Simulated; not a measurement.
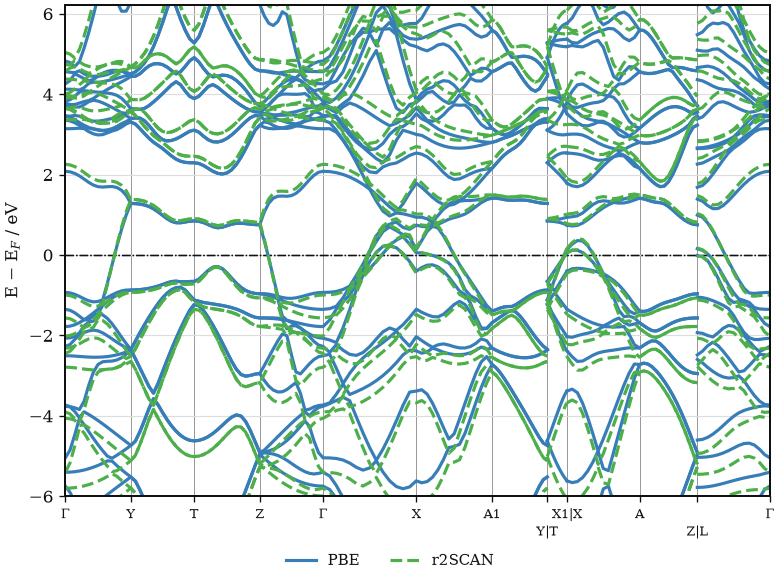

Band structures of TiSi₂, space group Fddd, 6 atoms in the primitive cell (a = 5.93 Å, b = 4.89 Å, c = 4.76 Å, α = 75.79°, β = 53.07°, γ = 51.14°), by two methods on the same cell. Each is counted from its own Fermi level.

How do the methods compare?

Answer. Both give a metal. Levels within 1 eV of the Fermi level in either run differ by 0.05 eV on average and by 0.12 eV at most (between Γ and X). Filled levels 1 to 5 eV under it lie 0.21 eV deeper on average in r2SCAN than in PBE.

Settings. PBE: built-in PAW, no spin polarisation, no spin-orbit coupling, 7×7×7 k mesh, 420 eV cutoff, Fermi-Dirac smearing of 0.05 eV. r2SCAN: built-in PAW, no spin polarisation, no spin-orbit coupling, 7×7×7 k mesh, 500 eV cutoff, Fermi-Dirac smearing of 0.05 eV.

In reduced coordinates of the cell that was run, Y is (0.5, 0, 0.5), T is (1, 0.5, 0.5), Z is (0.5, 0.5, 0), X is (0, 0.413, 0.413), A1 is (0.5, 0.244, 0.744), X1 is (1, 0.587, 0.587), A is (0.5, 0.756, 0.256) and L is (0.5, 0.5, 0.5). The cell is a database's computed one. r2SCAN: the PAW data sets were made with another functional.

Wall time of the runs with 6 atoms in the input: PBE band structure, 9.1 s on 2 threads of AMD EPYC 7R43 (Zen 3); r2SCAN band structure, 28 s on one thread of Intel Xeon at 2.3 GHz. This isn't a like-for-like benchmark. The hosts were shared, so the times are rough. The program was a development build.
